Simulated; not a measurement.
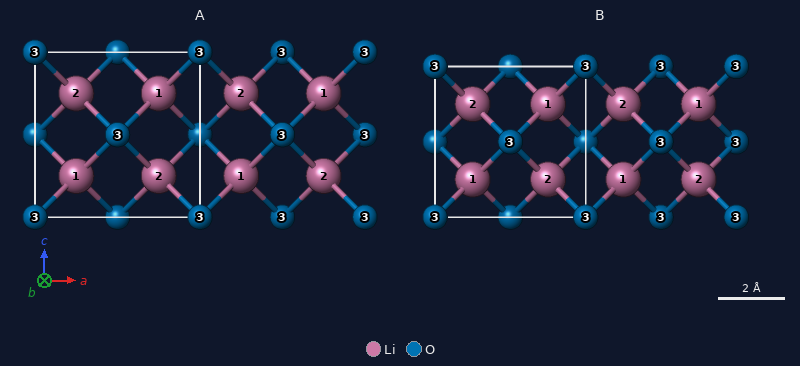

Two geometries of solid Li₂O (a generated structure, set up in Fm-3m) (coarse preliminary run), drawn at one scale. One is the start of a relaxation, the other its converged end. Style: ball-and-stick. Shown: the conventional cell (4 times the calculation's cell), repeated 2 × 1 × 1 with one cell outlined, along the b axis. Lengths and directions refer to the drawn axes.

Computed with DFT PBE, scalar-relativistic, plane waves, PAW. Settings: plane-wave cutoff 420 eV; k-point mesh 6 × 6 × 6; occupations gaussian; smearing width 0.1 eV; no spin polarisation; cell and atoms relaxed; force threshold 0.05 eV/Å; at most 60 steps.

**Which of the two is the end point?**

Structure B is the relaxed one. Case: Rb → Li on all its sites, cell and atoms relaxed. The atoms keep their places relative to the cell (all moves are under 0.005 Å). The volume changes by −23.8 %, with a = b = c 5.065 → 4.626 Å (−8.7 %). Among the contacts that change: Li1–Li2 2.532 → 2.313 Å, Li1–O3 2.193 → 2.003 Å. The space group stays Fm-3m (No. 225). The energy falls by 128 meV per atom in 4 accepted moves (6 points after the start). All forces vanish by symmetry, so only the cell relaxes. Pressure: −12.79 GPa at the start and 0.00 GPa at the end. At 2 points the geometry stayed and the basis and grid were re-selected for the new cell (energy shift of 1.8 meV per atom at most each time).

Time and hardware: the PBE cell relaxation behind this (3 atoms in its input) took 6.3 s of wall time on one thread (processor not recorded). The program was a development build.
